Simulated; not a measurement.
```cif
data_structure
_symmetry_space_group_name_H-M 'P 1'
_symmetry_Int_Tables_number 1
_cell_length_a 3.2865
_cell_length_b 5.5583
_cell_length_c 4.1358
_cell_angle_alpha 90.000
_cell_angle_beta 90.000
_cell_angle_gamma 90.000
_cell_volume 75.55
loop_
_atom_site_label
_atom_site_type_symbol
_atom_site_fract_x
_atom_site_fract_y
_atom_site_fract_z
_atom_site_occupancy
Sn1 Sn 0.50000 0.76809 0.01314 1
Sn2 Sn 0.00000 0.23191 0.51314 1
O1 O 0.50000 0.10875 0.23686 1
O2 O 0.00000 0.89125 0.73686 1
```

Space group Pmn2₁; a cell that goes back to a database of computed crystals (as listed there, or changed since), not necessarily the ambient phase; not relaxed (largest force 0.5 eV/Å).

The calculation used an electronic-structure code, Kohn-Sham DFT of a periodic cell, PBEsol, built-in PAW.

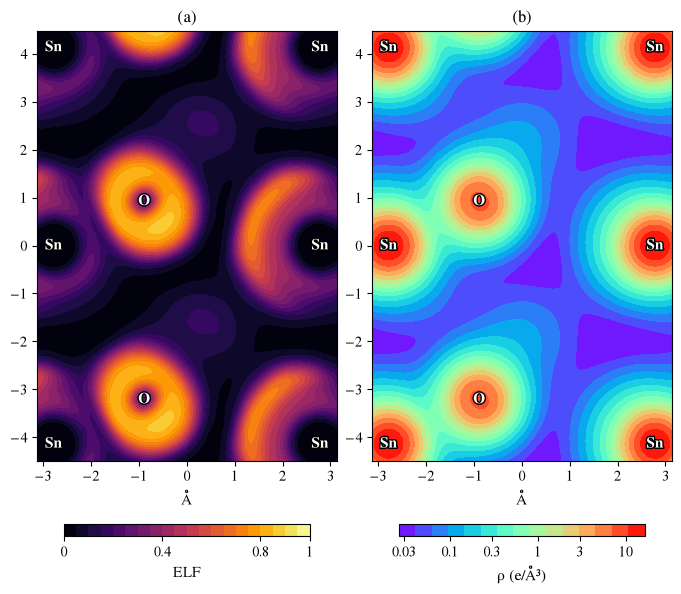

SnO. (a) ELF; (b) valence electron density on the (100) plane of the conventional cell.

The density is the valence pseudo-density of a PAW calculation; it isn't the true density close to the nuclei.

Question: Describe what can be read from this map.

Answer: The section cuts through Sn and O sites.
Sn–O (2.11 Å): ρ at the midpoint is about 0.6 e/Å³; the ELF peaks at about 0.80 in the valence shell of O, 0.6 Å from its nucleus, and is about 0.25 at the midpoint; no shared electron pair shows on this line.
Between the atoms the lowest density in this plane is 0.03 e/Å³.
The ELF also peaks beside O, away from the bonds: lone-pair regions.

Question: Metal or insulator at this level of theory?

Answer: It is gapped, with a Kohn–Sham gap of 1.3 eV on the k-point mesh (the band edges may lie off the mesh, which would make the gap smaller).

A run of the PBEsol single point behind this (4 atoms in its input) took 7.3 s of wall time on one thread of Intel Xeon at 2.3 GHz, with a peak memory of 0.4 GiB. Command: `dft run input.yaml --threads 1 --pin off --max-ram 3584MiB --backend cpu --events-out ev --progress --plain --runs-dir out`. The host was shared, and the program was a development build.
